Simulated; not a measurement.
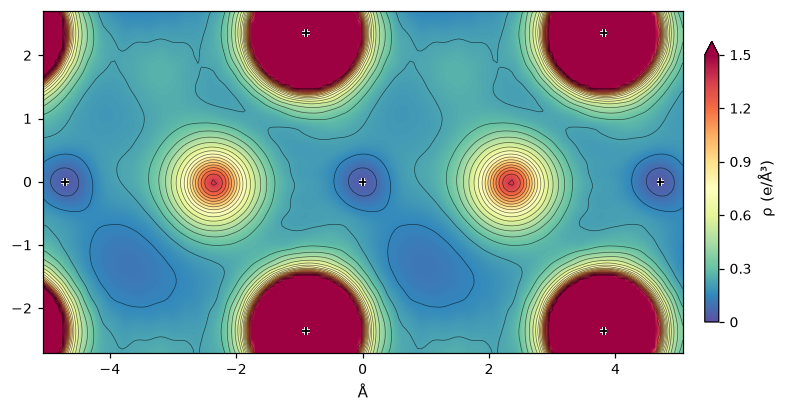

The valence pseudo-density on a plane through atoms (crosses mark nuclei in the plane).

These are results of an electronic-structure code, DFT r2SCAN, scalar-relativistic, plane waves, PAW, not measurements.

Candidates:
A. BeAu, a = 4.71 Å, b = 4.71 Å, c = 4.71 Å, α = 90.00°, β = 90.00°, γ = 90.00°. Space group P2₁3; computed pressure about −3 GPa in this cell.
B. CsSnI3, a = 6.10 Å, b = 6.10 Å, c = 6.10 Å, α = 90.00°, β = 90.00°, γ = 90.00°. Space group Pm-3m; changed on purpose from its base cell (volume × 0.94).
C. YCo3B2, a = 5.03 Å, b = 5.03 Å, c = 3.04 Å, α = 90.00°, β = 90.00°, γ = 120.00°. Space group P6/mmm; computed pressure about −7 GPa in this cell; the program warned that a starting moment wasn't kept; spin-polarised.

Which candidate gave the map?

Answer. Candidate A: BeAu on the (100) plane of the conventional cell, which holds Be and Au. Be–Au (2.53 Å): ρ at the midpoint is about 0.39 e/Å³.

Run times: 3 timed runs behind this (r2SCAN single point; inputs of 5 to 8 atoms) needed 15 s to 4.1 min of wall time each, on 1 to 2 threads of Arm Neoverse V2. The hosts were shared, so the times are rough. The program was a development build.
